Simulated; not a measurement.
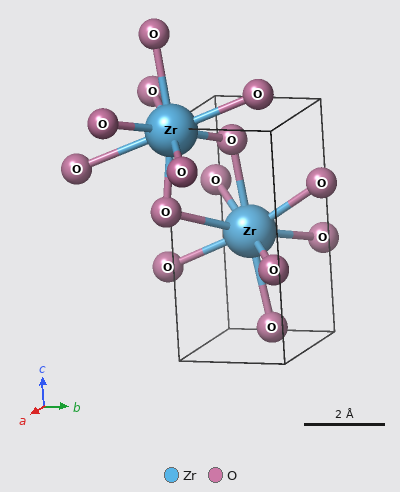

*The structure as given in the input (ball-and-stick view of the cell of the calculation, seen slightly off an axis; bonded neighbours outside the cell are drawn too). An atom can appear more than once, as a periodic image.*

## Geometry relaxation, with input and output: ZrO₂ (part 1 of 2)

System: ZrO₂ (6 atoms in the cell).
Method: DFT PBE, scalar-relativistic, plane waves, PAW, no spin polarisation.

The structure derives from an entry of the Crystallography Open Database. It belongs to a series of runs on one base structure; here: all atoms moved at random, sigma 0.1 A a component, cell strained at random, sigma 0.1; relaxed back.

**Log**
```
Engine: dft, x86_64-unknown-linux-gnu
Pseudopotentials: kind: paw
Pseudopotential: Zr, paw, valence charge 12, recommended cutoff 420 eV (normal), Zr.paw
Pseudopotential: O, paw, valence charge 6, recommended cutoff 420 eV (normal), O.paw
Functional definition: PBE
  parameter kappa = 0.804
  parameter beta = 0.06672455060314922
  exchange = pbe_x(kappa = kappa, mu = beta*pi^2/3)
  correlation = pbe_c(beta = beta)
Crystal: 6 atoms, lattice volume = 73.396 Å³
Basis set: ecut = 420 eV, 1433 PW (Γ), exchange–correlation on 48×50×90 points (8 copies of the dense FFT grid, shifted against one another)
Bands: 30, of which v1, the nominal top of the filled ones, is band 24 counted from 1 (23 counted from 0)
Symmetry: 1 space group operations
Space group: P1 (ITA 1), of the structure as read, at distance tolerance 4.2e-5 Å
k-points: 148 of 288 (time reversal used)
Non-local potential: Zr, projectors of the file, l = 0: 3, l = 1: 2, l = 2: 2, l = 3: 2
Non-local potential: O, projectors of the file, l = 0: 2, l = 1: 2, l = 2: 1
PAW form: soft (Blöchl's): semilocal exchange-correlation on the pseudo side does not see the compensation charge
PAW one-centre angular grid: Zr, 590 points (default); XC on 64 Gauss nodes
PAW one-centre angular grid: O, 110 points (default); XC on 64 Gauss nodes
Initial density: superposition of atomic densities (neutral atoms: chi_scale 0, normalization atom), corrected by the library's trained network
Initial wavefunctions: pseudopotential atomic-orbital guess
Functional: x = pbe(κ = 0.804, μ = 0.2195149727645171), c = pbe(β = 0.06672455060314922)
SCF iter   1: F=—  HF=-10644.790275 eV  |F-HF|=—  |Δ(HF+E_count)|=         —  Δρ=5.77e-3  dr2=2.57e-2  ethr=1.77e-3  ⟨swp⟩=4.9  Hψ=17851  notcnv=0
preconditioner: auto → Resta (q_TF=auto, 2.542 Å⁻¹)  ε∞=4.4  [insulator: Δε(μ)=1.407 eV  Ē_g=15.703 eV  σ=0.050 eV  W_gap=1.00  n_scr=22 (ndim 8)  ℏωp=28.8 eV  f_vac=0.027  D(μ)=0.00/eV (n_scr^D=0)  ε∞_Penn≈4.4]
SCF iter   2: F=—  HF=-10644.786084 eV  |F-HF|=—  |Δ(HF+E_count)|=   4.19e-3  Δρ=3.04e-3  dr2=3.71e-3  ethr=5.36e-5  ⟨swp⟩=2.4  Hψ=8010  notcnv=0  defer=206
SCF iter   3: F=—  HF=-10644.785729 eV  |F-HF|=—  |Δ(HF+E_count)|=   3.55e-4  Δρ=1.33e-3  dr2=1.09e-3  ethr=7.73e-6  ⟨swp⟩=2.0  Hψ=6206  notcnv=0  defer=206
SCF iter   4: F=—  HF=-10644.785868 eV  |F-HF|=—  |Δ(HF+E_count)|=   1.40e-4  Δρ=5.81e-4  dr2=2.24e-4  ethr=2.27e-6  ⟨swp⟩=2.2  Hψ=5907  notcnv=0  defer=206
SCF iter   5: F=—  HF=-10644.785899 eV  |F-HF|=—  |Δ(HF+E_count)|=   3.02e-5  Δρ=1.95e-4  dr2=3.41e-5  ethr=4.66e-7  ⟨swp⟩=2.0  Hψ=6229  notcnv=0  defer=206
SCF iter   6: F=—  HF=-10644.785919 eV  |F-HF|=—  |Δ(HF+E_count)|=   2.00e-5  Δρ=4.48e-5  dr2=2.01e-6  ethr=7.10e-8  ⟨swp⟩=2.0  Hψ=5988  notcnv=0  defer=206
SCF iter   7: F=—  HF=-10644.785921 eV  |F-HF|=—  |Δ(HF+E_count)|=   2.67e-6  Δρ=2.69e-5  dr2=5.08e-7  ethr=4.18e-9  ⟨swp⟩=2.0  Hψ=6198  notcnv=0  defer=208
SCF iter   8: F=—  HF=-10644.785921 eV  |F-HF|=—  |Δ(HF+E_count)|=   1.13e-7  Δρ=1.44e-5  dr2=1.39e-7  ethr=1.06e-9  ⟨swp⟩=2.0  Hψ=6297  notcnv=0  defer=208
SCF iter   9: F=-10644.785921 eV  HF=-10644.785921 eV  |F-HF|=2.20e-9  |Δ(HF+E_count)|=   1.97e-8  Δρ=3.58e-6  dr2=1.00e-8  ethr=2.08e-10  ⟨swp⟩=8.0  Hψ=15822  notcnv=0
SCF 1 converged in 9 iterations: F = -10644.785921 eV  dr2 = 1.00e-8
  greatest PAW one-centre occupation: 0.995 electrons in one spin orbital (limit 2), on the Zr atom at site 0 (counted from 0), in its partial waves of l = 0
relax step   1: F+E_penalty+E_count = -10644.78592137 eV  Δ(F+E_penalty+E_count) = +0.000e0 eV  max|allowed force component| = 2.581e0 eV/Å  Δτ_max = 0.0000 Å  P = -5.962 GPa  Ω = 73.396 Å³  (9 SCF iters, dr2 threshold 1.00e-7 eV, accepted)
Crystal: 6 atoms, lattice volume = 70.354 Å³
Basis set: ecut = 420 eV, 1371 PW (Γ), exchange–correlation on 48×50×90 points (8 copies of the dense FFT grid, shifted against one another)
Initial density: handed on by an earlier stage of this run
Initial wavefunctions: those handed on with the density
iter 1 solved again at ethr=4.68e-4 eV; its pass at ethr=3.10e-3 eV (dr2=2.25e-1 eV) is discarded
SCF iter   1: F=—  HF=-10646.805916 eV  |F-HF|=—  |Δ(HF+E_count)|=         —  Δρ=1.94e-2  dr2=2.24e-1  ethr=4.68e-4  ⟨swp⟩=1.0  Hψ=28386  notcnv=0
preconditioner: auto → Resta (q_TF=auto, 2.560 Å⁻¹)  ε∞=4.3  [insulator: Δε(μ)=2.789 eV  Ē_g=16.258 eV  σ=0.050 eV  W_gap=1.00  n_scr=24 (ndim 8)  ℏωp=29.4 eV  f_vac=0.025  D(μ)=0.00/eV (n_scr^D=0)  ε∞_Penn≈4.3]
SCF iter   2: F=—  HF=-10646.769598 eV  |F-HF|=—  |Δ(HF+E_count)|=   3.63e-2  Δρ=8.89e-3  dr2=3.75e-2  ethr=4.67e-4  ⟨swp⟩=2.2  Hψ=7132  notcnv=0
SCF iter   3: F=—  HF=-10646.767412 eV  |F-HF|=—  |Δ(HF+E_count)|=   2.19e-3  Δρ=4.25e-3  dr2=9.24e-3  ethr=7.82e-5  ⟨swp⟩=2.0  Hψ=7009  notcnv=0  defer=5
SCF iter   4: F=—  HF=-10646.767590 eV  |F-HF|=—  |Δ(HF+E_count)|=   1.79e-4  Δρ=8.11e-4  dr2=5.02e-4  ethr=1.92e-5  ⟨swp⟩=2.0  Hψ=6199  notcnv=0  defer=5
SCF iter   5: F=—  HF=-10646.767689 eV  |F-HF|=—  |Δ(HF+E_count)|=   9.85e-5  Δρ=5.05e-4  dr2=1.56e-4  ethr=1.05e-6  ⟨swp⟩=2.0  Hψ=6620  notcnv=0  defer=5
SCF iter   6: F=—  HF=-10646.767676 eV  |F-HF|=—  |Δ(HF+E_count)|=   1.28e-5  Δρ=1.80e-4  dr2=2.07e-5  ethr=3.24e-7  ⟨swp⟩=2.0  Hψ=6558  notcnv=0  defer=5
SCF iter   7: F=—  HF=-10646.767686 eV  |F-HF|=—  |Δ(HF+E_count)|=   1.01e-5  Δρ=5.49e-5  dr2=2.18e-6  ethr=4.30e-8  ⟨swp⟩=2.0  Hψ=6151  notcnv=0  defer=5
SCF iter   8: F=—  HF=-10646.767687 eV  |F-HF|=—  |Δ(HF+E_count)|=   1.29e-6  Δρ=3.28e-5  dr2=6.60e-7  ethr=1.25e-9  ⟨swp⟩=5.7  Hψ=18079  notcnv=0
SCF iter   9: F=-10646.767688 eV  HF=-10646.767688 eV  |F-HF|=2.28e-8  |Δ(HF+E_count)|=   1.03e-7  Δρ=5.16e-6  dr2=1.82e-8  ethr=1.25e-9  ⟨swp⟩=4.2  Hψ=14185  notcnv=0
SCF 2 converged in 9 iterations: F = -10646.767688 eV  dr2 = 1.82e-8
relax step   2: F+E_penalty+E_count = -10646.76768762 eV  Δ(F+E_penalty+E_count) = -1.982e0 eV  max|allowed force component| = 1.350e0 eV/Å  Δτ_max = 0.1535 Å  P = -3.973 GPa  Ω = 70.354 Å³  energy of the carried Pulay correction = +1.297e-2 eV  (9 SCF iters, dr2 threshold 6.00e-7 eV, accepted)
Crystal: 6 atoms, lattice volume = 66.354 Å³
Basis set: ecut = 420 eV, 1293 PW (Γ), exchange–correlation on 48×50×90 points (8 copies of the dense FFT grid, shifted against one another)
iter 1 solved again at ethr=3.29e-4 eV; its pass at ethr=3.10e-3 eV (dr2=1.58e-1 eV) is discarded
SCF iter   1: F=—  HF=-10647.486177 eV  |F-HF|=—  |Δ(HF+E_count)|=         —  Δρ=1.66e-2  dr2=1.60e-1  ethr=3.29e-4  ⟨swp⟩=1.0  Hψ=26905  notcnv=0
preconditioner: auto → Resta (q_TF=auto, 2.585 Å⁻¹)  ε∞=4.3  [insulator: Δε(μ)=3.512 eV  Ē_g=16.645 eV  σ=0.050 eV  W_gap=1.00  n_scr=22 (ndim 8)  ℏωp=30.2 eV  f_vac=0.016  D(μ)=0.00/eV (n_scr^D=0)  ε∞_Penn≈4.3]
SCF iter   2: F=—  HF=-10647.459284 eV  |F-HF|=—  |Δ(HF+E_count)|=   2.69e-2  Δρ=8.11e-3  dr2=3.28e-2  ethr=3.29e-4  ⟨swp⟩=2.2  Hψ=7050  notcnv=0  defer=1
SCF iter   3: F=—  HF=-10647.455810 eV  |F-HF|=—  |Δ(HF+E_count)|=   3.47e-3  Δρ=3.88e-3  dr2=9.12e-3  ethr=6.83e-5  ⟨swp⟩=2.0  Hψ=7045  notcnv=0  defer=4
SCF iter   4: F=—  HF=-10647.455072 eV  |F-HF|=—  |Δ(HF+E_count)|=   7.39e-4  Δρ=7.51e-4  dr2=3.83e-4  ethr=1.90e-5  ⟨swp⟩=2.0  Hψ=6273  notcnv=0  defer=4
SCF iter   5: F=—  HF=-10647.455183 eV  |F-HF|=—  |Δ(HF+E_count)|=   1.11e-4  Δρ=5.83e-4  dr2=1.92e-4  ethr=7.98e-7  ⟨swp⟩=2.0  Hψ=6800  notcnv=0  defer=4
SCF iter   6: F=—  HF=-10647.455184 eV  |F-HF|=—  |Δ(HF+E_count)|=   1.80e-6  Δρ=1.39e-4  dr2=1.32e-5  ethr=3.99e-7  ⟨swp⟩=2.0  Hψ=6511  notcnv=0  defer=4
SCF iter   7: F=—  HF=-10647.455201 eV  |F-HF|=—  |Δ(HF+E_count)|=   1.69e-5  Δρ=3.93e-5  dr2=9.62e-7  ethr=2.75e-8  ⟨swp⟩=2.0  Hψ=6446  notcnv=0  defer=4
SCF iter   8: F=—  HF=-10647.455202 eV  |F-HF|=—  |Δ(HF+E_count)|=   1.07e-6  Δρ=3.64e-5  dr2=6.95e-7  ethr=1.25e-9  ⟨swp⟩=6.2  Hψ=17917  notcnv=0
SCF iter   9: F=-10647.455202 eV  HF=-10647.455202 eV  |F-HF|=1.46e-8  |Δ(HF+E_count)|=   5.08e-8  Δρ=4.54e-6  dr2=9.89e-9  ethr=1.25e-9  ⟨swp⟩=4.3  Hψ=14057  notcnv=0
SCF 3 converged in 9 iterations: F = -10647.455202 eV  dr2 = 9.89e-9
  greatest PAW one-centre occupation: 0.995 electrons in one spin orbital (limit 2), on the Zr atom at site 1 (counted from 0), in its partial waves of l = 0
relax step   3: F+E_penalty+E_count = -10647.45520222 eV  Δ(F+E_penalty+E_count) = -6.875e-1 eV  max|allowed force component| = 6.701e-1 eV/Å  Δτ_max = 0.1441 Å  P = +4.234 GPa  Ω = 66.354 Å³  energy of the carried Pulay correction = +3.089e-2 eV  (9 SCF iters, dr2 threshold 6.00e-7 eV, accepted)
Crystal: 6 atoms, lattice volume = 67.050 Å³
iter 1 solved again at ethr=1.83e-4 eV; its pass at ethr=3.10e-3 eV (dr2=8.76e-2 eV) is discarded
SCF iter   1: F=—  HF=-10647.637376 eV  |F-HF|=—  |Δ(HF+E_count)|=         —  Δρ=1.24e-2  dr2=8.88e-2  ethr=1.83e-4  ⟨swp⟩=1.0  Hψ=27210  notcnv=0
preconditioner: auto → Resta (q_TF=auto, 2.580 Å⁻¹)  ε∞=4.3  [insulator: Δε(μ)=3.271 eV  Ē_g=16.520 eV  σ=0.050 eV  W_gap=1.00  n_scr=22 (ndim 8)  ℏωp=30.1 eV  f_vac=0.026  D(μ)=0.00/eV (n_scr^D=0)  ε∞_Penn≈4.3]
SCF iter   2: F=—  HF=-10647.622374 eV  |F-HF|=—  |Δ(HF+E_count)|=   1.50e-2  Δρ=6.44e-3  dr2=2.04e-2  ethr=1.83e-4  ⟨swp⟩=2.2  Hψ=6499  notcnv=0
SCF iter   3: F=—  HF=-10647.620063 eV  |F-HF|=—  |Δ(HF+E_count)|=   2.31e-3  Δρ=3.71e-3  dr2=7.80e-3  ethr=4.24e-5  ⟨swp⟩=2.1  Hψ=7338  notcnv=0  defer=3
SCF iter   4: F=—  HF=-10647.618851 eV  |F-HF|=—  |Δ(HF+E_count)|=   1.21e-3  Δρ=6.20e-4  dr2=1.42e-4  ethr=1.63e-5  ⟨swp⟩=2.0  Hψ=6055  notcnv=0  defer=4
SCF iter   5: F=—  HF=-10647.618935 eV  |F-HF|=—  |Δ(HF+E_count)|=   8.40e-5  Δρ=1.63e-4  dr2=1.37e-5  ethr=2.97e-7  ⟨swp⟩=2.3  Hψ=7362  notcnv=0  defer=4
SCF iter   6: F=—  HF=-10647.618939 eV  |F-HF|=—  |Δ(HF+E_count)|=   3.61e-6  Δρ=9.31e-5  dr2=4.87e-6  ethr=2.86e-8  ⟨swp⟩=2.0  Hψ=6780  notcnv=0  defer=4
SCF iter   7: F=-10647.618939 eV  HF=-10647.618939 eV  |F-HF|=1.53e-7  |Δ(HF+E_count)|=   2.92e-7  Δρ=2.18e-5  dr2=3.16e-7  ethr=1.25e-9  ⟨swp⟩=3.9  Hψ=17999  notcnv=0
SCF 4 converged in 7 iterations: F = -10647.618939 eV  dr2 = 3.16e-7
relax step   4: F+E_penalty+E_count = -10647.61893938 eV  Δ(F+E_penalty+E_count) = -1.637e-1 eV  max|allowed force component| = 8.043e-3 eV/Å  Δτ_max = 0.1007 Å  P = -0.511 GPa  Ω = 67.050 Å³  energy of the carried Pulay correction = +2.770e-2 eV  (7 SCF iters, dr2 threshold 6.00e-7 eV, accepted)
Crystal: 6 atoms, lattice volume = 66.896 Å³
iter 1 solved again at ethr=4.57e-7 eV; its pass at ethr=3.10e-3 eV (dr2=2.19e-4 eV) is discarded
SCF iter   1: F=—  HF=-10647.621118 eV  |F-HF|=—  |Δ(HF+E_count)|=         —  Δρ=8.01e-4  dr2=3.02e-4  ethr=4.57e-7  ⟨swp⟩=3.1  Hψ=25629  notcnv=0
preconditioner: auto → Resta (q_TF=auto, 2.581 Å⁻¹)  ε∞=4.3  [insulator: Δε(μ)=3.270 eV  Ē_g=16.536 eV  σ=0.050 eV  W_gap=1.00  n_scr=22 (ndim 8)  ℏωp=30.1 eV  f_vac=0.025  D(μ)=0.00/eV (n_scr^D=0)  ε∞_Penn≈4.3]
SCF iter   2: F=—  HF=-10647.621073 eV  |F-HF|=—  |Δ(HF+E_count)|=   4.57e-5  Δρ=4.00e-4  dr2=7.46e-5  ethr=4.57e-7  ⟨swp⟩=2.0  Hψ=6203  notcnv=0
SCF iter   3: F=—  HF=-10647.621071 eV  |F-HF|=—  |Δ(HF+E_count)|=   1.75e-6  Δρ=1.88e-4  dr2=1.89e-5  ethr=1.55e-7  ⟨swp⟩=2.0  Hψ=6235  notcnv=0
SCF iter   4: F=—  HF=-10647.621070 eV  |F-HF|=—  |Δ(HF+E_count)|=   1.22e-6  Δρ=4.33e-5  dr2=7.37e-7  ethr=3.95e-8  ⟨swp⟩=2.0  Hψ=6507  notcnv=0
SCF iter   5: F=-10647.621070 eV  HF=-10647.621070 eV  |F-HF|=7.62e-8  |Δ(HF+E_count)|=   6.40e-7  Δρ=1.58e-5  dr2=1.51e-7  ethr=1.25e-9  ⟨swp⟩=5.3  Hψ=17023  notcnv=0
SCF 5 converged in 5 iterations: F = -10647.621070 eV  dr2 = 1.51e-7
relax step   5: F+E_penalty+E_count = -10647.62107028 eV  Δ(F+E_penalty+E_count) = -2.131e-3 eV  max|allowed force component| = 8.539e-4 eV/Å  Δτ_max = 0.0035 Å  P = +0.019 GPa  Ω = 66.896 Å³  energy of the carried Pulay correction = +2.841e-2 eV  (5 SCF iters, dr2 threshold 6.00e-7 eV, accepted)
Basis set: ecut = 420 eV, 1293 PW (Γ), exchange–correlation on 50×50×90 points (8 copies of the dense FFT grid, shifted against one another)
Initial wavefunctions: pseudopotential atomic-orbital guess (no wavefunctions were taken with the density)
iter 1 solved again at ethr=1.70e-7 eV; its pass at ethr=3.10e-3 eV (dr2=8.15e-5 eV) is discarded
SCF iter   1: F=—  HF=-10647.638181 eV  |F-HF|=—  |Δ(HF+E_count)|=         —  Δρ=9.84e-4  dr2=8.09e-5  ethr=1.70e-7  ⟨swp⟩=3.0  Hψ=27993  notcnv=0
preconditioner: auto → Resta (q_TF=auto, 2.581 Å⁻¹)  ε∞=4.3  [insulator: Δε(μ)=3.272 eV  Ē_g=16.535 eV  σ=0.050 eV  W_gap=1.00  n_scr=22 (ndim 8)  ℏωp=30.1 eV  f_vac=0.025  D(μ)=0.00/eV (n_scr^D=0)  ε∞_Penn≈4.3]
SCF iter   2: F=—  HF=-10647.638490 eV  |F-HF|=—  |Δ(HF+E_count)|=   3.09e-4  Δρ=5.09e-4  dr2=2.07e-5  ethr=1.69e-7  ⟨swp⟩=2.4  Hψ=6819  notcnv=0
SCF iter   3: F=—  HF=-10647.638589 eV  |F-HF|=—  |Δ(HF+E_count)|=   9.99e-5  Δρ=9.13e-5  dr2=3.78e-6  ethr=4.32e-8  ⟨swp⟩=2.0  Hψ=6806  notcnv=0
SCF iter   4: F=—  HF=-10647.638589 eV  |F-HF|=—  |Δ(HF+E_count)|=   2.02e-7  Δρ=1.36e-5  dr2=3.38e-8  ethr=7.88e-9  ⟨swp⟩=2.0  Hψ=6556  notcnv=0
SCF iter   5: F=—  HF=-10647.638589 eV  |F-HF|=—  |Δ(HF+E_count)|=   9.21e-8  Δρ=3.81e-6  dr2=7.96e-9  ethr=7.04e-11  ⟨swp⟩=2.0  Hψ=6913  notcnv=0
SCF iter   6: F=—  HF=-10647.638589 eV  |F-HF|=—  |Δ(HF+E_count)|=  2.84e-10  Δρ=1.49e-6  dr2=1.35e-9  ethr=1.66e-11  ⟨swp⟩=2.0  Hψ=6682  notcnv=0
SCF iter   7: F=-10647.638589 eV  HF=-10647.638589 eV  |F-HF|=5.82e-11  |Δ(HF+E_count)|=  1.46e-11  Δρ=3.93e-7  dr2=9.69e-11  ethr=1.00e-12  ⟨swp⟩=4.1  Hψ=14254  notcnv=0
SCF 6 converged in 7 iterations: F = -10647.638589 eV  dr2 = 9.69e-11
relax step   6: F+E_penalty+E_count = -10647.63858937 eV  Δ(F+E_penalty+E_count) = -1.752e-2 eV  max|allowed force component| = 1.096e-3 eV/Å  Δτ_max = 0.0000 Å  P = +0.185 GPa  Ω = 66.896 Å³  stress off target by 1.46e0 GPa  SCF on the basis re-selected at this cell (its energy is not comparable with the rows above)  (7 SCF iters)
basis re-selected at this cell: Δ(F+E_penalty+E_count) = -1.752e-2 eV, ΔP = +0.166 GPa vs the last step (what re-selecting the basis moved, of the pressure what is left beyond the Pulay correction that the steps carried, after the strain that the cell walked since its last selection, with what the two solves' SCF thresholds leave and, on support functions, any second-order correction that the steps lacked; it is no measure of the basis error at this ecutwfc). The dense FFT grid was sized anew with the basis: this SCF ran on 25×25×45 points, the steps before it on 24×25×45, so part of this shift can come from that change (see relax.cell in the input reference). This SCF's stress stands 1.46e0 GPa from its target on what of the cell is left free (relax.cell.stress_tol is 1.00e-1 GPa) and its largest allowed force component is 1.10e-3 eV/Å (relax.f_tol is 1.00e-2 eV/Å): not within both, so this SCF does not close the relaxation
Crystal: 6 atoms, lattice volume = 66.944 Å³
Basis set: ecut = 420 eV, 1297 PW (Γ), exchange–correlation on 50×50×90 points (8 copies of the dense FFT grid, shifted against one another)
iter 1 solved again at ethr=4.25e-7 eV; its pass at ethr=3.10e-3 eV (dr2=2.04e-4 eV) is discarded
SCF iter   1: F=—  HF=-10647.640213 eV  |F-HF|=—  |Δ(HF+E_count)|=         —  Δρ=7.74e-4  dr2=2.39e-4  ethr=4.25e-7  ⟨swp⟩=2.5  Hψ=27279  notcnv=0
preconditioner: auto → Resta (q_TF=auto, 2.581 Å⁻¹)  ε∞=4.3  [insulator: Δε(μ)=3.312 eV  Ē_g=16.530 eV  σ=0.050 eV  W_gap=1.00  n_scr=22 (ndim 8)  ℏωp=30.1 eV  f_vac=0.025  D(μ)=0.00/eV (n_scr^D=0)  ε∞_Penn≈4.3]
SCF iter   2: F=—  HF=-10647.640241 eV  |F-HF|=—  |Δ(HF+E_count)|=   2.77e-5  Δρ=4.12e-4  dr2=6.85e-5  ethr=4.25e-7  ⟨swp⟩=2.0  Hψ=6716  notcnv=0
SCF iter   3: F=—  HF=-10647.640243 eV  |F-HF|=—  |Δ(HF+E_count)|=   2.14e-6  Δρ=1.18e-4  dr2=6.98e-6  ethr=1.43e-7  ⟨swp⟩=2.0  Hψ=6277  notcnv=0
SCF iter   4: F=-10647.640242 eV  HF=-10647.640242 eV  |F-HF|=2.35e-7  |Δ(HF+E_count)|=   7.06e-7  Δρ=3.75e-5  dr2=5.12e-7  ethr=1.25e-9  ⟨swp⟩=3.6  Hψ=18470  notcnv=0
SCF 7 converged in 4 iterations: F = -10647.640242 eV  dr2 = 5.12e-7
relax step   7: F+E_penalty+E_count = -10647.64024218 eV  Δ(F+E_penalty+E_count) = -1.653e-3 eV  max|allowed force component| = 1.184e-3 eV/Å  Δτ_max = 0.0031 Å  P = +0.001 GPa  Ω = 66.944 Å³  energy of the carried Pulay correction = -2.172e-4 eV  (4 SCF iters, dr2 threshold 6.00e-7 eV, accepted)
iter 1 solved again at ethr=3.78e-9 eV; its pass at ethr=3.10e-3 eV (dr2=1.81e-6 eV) is discarded
SCF iter   1: F=—  HF=-10647.640462 eV  |F-HF|=—  |Δ(HF+E_count)|=         —  Δρ=9.80e-5  dr2=7.54e-7  ethr=3.78e-9  ⟨swp⟩=3.8  Hψ=32084  notcnv=0
preconditioner: auto → Resta (q_TF=auto, 2.581 Å⁻¹)  ε∞=4.3  [insulator: Δε(μ)=3.315 eV  Ē_g=16.531 eV  σ=0.050 eV  W_gap=1.00  n_scr=22 (ndim 8)  ℏωp=30.1 eV  f_vac=0.025  D(μ)=0.00/eV (n_scr^D=0)  ε∞_Penn≈4.3]
SCF iter   2: F=—  HF=-10647.640561 eV  |F-HF|=—  |Δ(HF+E_count)|=   9.83e-5  Δρ=5.01e-5  dr2=2.25e-7  ethr=1.57e-9  ⟨swp⟩=2.0  Hψ=7990  notcnv=0
SCF iter   3: F=—  HF=-10647.640574 eV  |F-HF|=—  |Δ(HF+E_count)|=   1.35e-5  Δρ=1.36e-5  dr2=6.11e-8  ethr=4.69e-10  ⟨swp⟩=2.0  Hψ=6734  notcnv=0
SCF iter   4: F=—  HF=-10647.640575 eV  |F-HF|=—  |Δ(HF+E_count)|=   3.43e-7  Δρ=4.14e-6  dr2=3.79e-9  ethr=1.27e-10  ⟨swp⟩=2.0  Hψ=6634  notcnv=0
SCF iter   5: F=—  HF=-10647.640575 eV  |F-HF|=—  |Δ(HF+E_count)|=   6.07e-8  Δρ=1.55e-6  dr2=6.67e-10  ethr=7.89e-12  ⟨swp⟩=2.0  Hψ=6220  notcnv=0
SCF iter   6: F=-10647.640575 eV  HF=-10647.640575 eV  |F-HF|=1.27e-10  |Δ(HF+E_count)|=   8.84e-9  Δρ=6.11e-7  dr2=2.12e-10  ethr=1.00e-12  ⟨swp⟩=4.1  Hψ=15599  notcnv=0
SCF 8 converged in 6 iterations: F = -10647.640575 eV  dr2 = 2.12e-10
relax step   8: F+E_penalty+E_count = -10647.64057468 eV  Δ(F+E_penalty+E_count) = -3.325e-4 eV  max|allowed force component| = 1.197e-3 eV/Å  Δτ_max = 0.0000 Å  P = +0.009 GPa  Ω = 66.944 Å³  stress off target by 8.86e-2 GPa  SCF on the basis re-selected at this cell (its energy is not comparable with the rows above)  (6 SCF iters)
```

A run of the PBE cell relaxation behind this (6 atoms in its input) needed 2.7 min (wall time) on 2 threads of Arm Neoverse V1, with a peak memory of 0.52 GiB. The command was `dft run input.yaml --threads 2 --pin off --max-ram 5120MiB --backend cpu --events-out ev --progress --plain --runs-dir out`. The host was shared, and the program was a development build.
